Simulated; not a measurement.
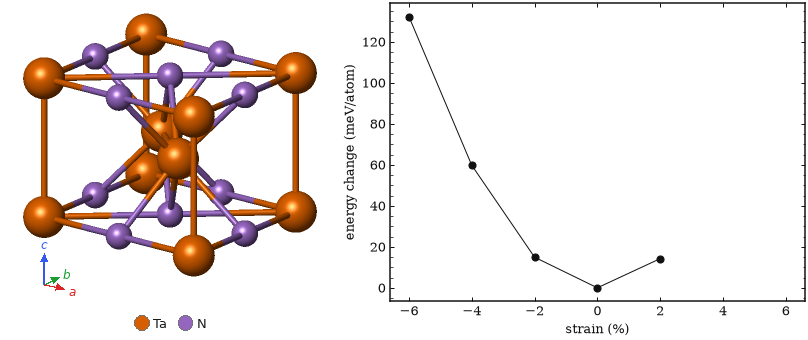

The plot gives the computed energy change against strain for TaN, space group P6/mmm (No. 191). The cell is drawn beside the plot.

Cell as given: a = 5.205 Å, b = 5.205 Å, c = 2.904 Å, α = 90.00°, β = 90.00°, γ = 120.00°; 6 atoms.

How it was computed, with an electronic-structure code: energy, stress and cell of a relaxed crystal along a series of strains, atoms and what the cell freedom names relaxed within the symmetry; plane waves with PAW datasets, Γ-centred k mesh; energies extrapolated to zero smearing. Level: PBEsol, no spin polarisation.

- wave cutoff: 420 eV
- k mesh: 12×12×12
- occupations: Gaussian
- smearing width: 0.1 eV
- strain kind: biaxial in the ab plane
- cell freedom: length and tilt of c free

The points at strain 4 % and 6 % are left out of the plot. What values does the calculation give there?

| strain (%) | energy change (meV/atom) |
| --- | --- |
| 4 | 55 |
| 6 | 120 |

Time and hardware: 7 timed runs behind this (inputs of 6 atoms) needed 14 s to 2.4 min of wall time each (median 99 s), on one thread of Arm Neoverse V1 or Arm Neoverse V2. The hosts were shared, and the program was a development build.
